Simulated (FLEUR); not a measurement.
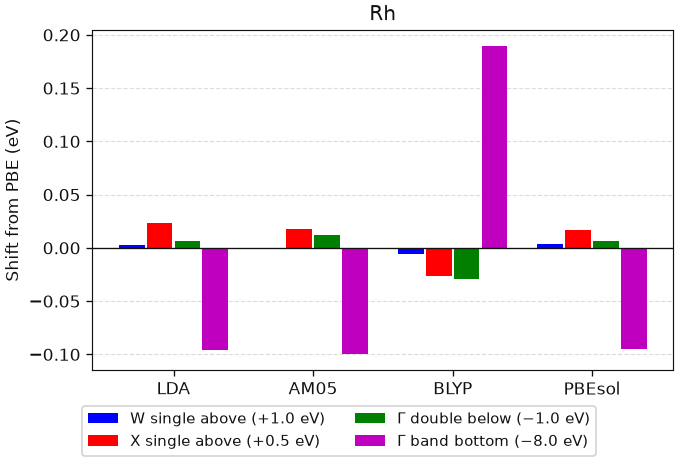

Levels near the Fermi level of fcc Rh, space group Fm-3m, 1 atom in the primitive cell (cubic a = 3.796 Å), a metal, by five methods on one cell, as shifts from PBE. Each level is counted from the Fermi level of its run and named by k point, degeneracy (spin aside) and side; the legend gives its PBE energy; the band bottom is the lowest valence level above the core-like shells.

Question: Which method departs most from PBE, and how?

Answer: BLYP: it moves W single above by −0.01 eV, X single above by −0.03 eV, Γ double below by −0.03 eV and Γ band bottom by +0.19 eV.

Question: How does the occupied bandwidth compare?

Answer: The Fermi level lies 8.11 eV (LDA), 8.11 eV (AM05), 7.82 eV (BLYP), 8.01 eV (PBE) and 8.11 eV (PBEsol) above the band bottom.

| method | W single above (eV) | X single above (eV) | Γ double below (eV) | Γ band bottom (eV) |
| --- | --- | --- | --- | --- |
| LDA | 0.98 | 0.55 | −1.02 | −8.11 |
| AM05 | 0.98 | 0.54 | −1.01 | −8.11 |
| BLYP | 0.97 | 0.50 | −1.05 | −7.82 |
| PBE | 0.98 | 0.52 | −1.02 | −8.01 |
| PBEsol | 0.98 | 0.54 | −1.02 | −8.11 |

Settings. LDA: all-electron, 12×12×12 k mesh, Fermi-Dirac smearing of 0.05 eV (FLEUR). AM05: all-electron, 12×12×12 k mesh, Fermi-Dirac smearing of 0.05 eV (FLEUR MaX-R8.1 (later development tree)). BLYP: all-electron, 12×12×12 k mesh, Fermi-Dirac smearing of 0.05 eV (FLEUR). PBE: all-electron, 12×12×12 k mesh, Fermi-Dirac smearing of 0.05 eV (FLEUR). PBEsol: all-electron, 12×12×12 k mesh, Fermi-Dirac smearing of 0.05 eV (FLEUR MaX-R8.1 (later development tree)). No run carries moments or holds spin-orbit coupling.

The Fermi levels are those of this mesh and smearing.

Wall times: LDA band structure, 8.3 s; AM05 band structure, 9.1 s; BLYP band structure, 10 s; PBEsol band structure, 11 s; PBE single point, 20 s. They ran on one thread of Arm Neoverse V1 or Arm Neoverse V2. Launch command of the longest: `inpgen -f crystal.txt -profile fastHighL; fleur_MPI`. The times give a sense of scale, and aren't a controlled comparison. The hosts were shared with other jobs, which can slow a run.
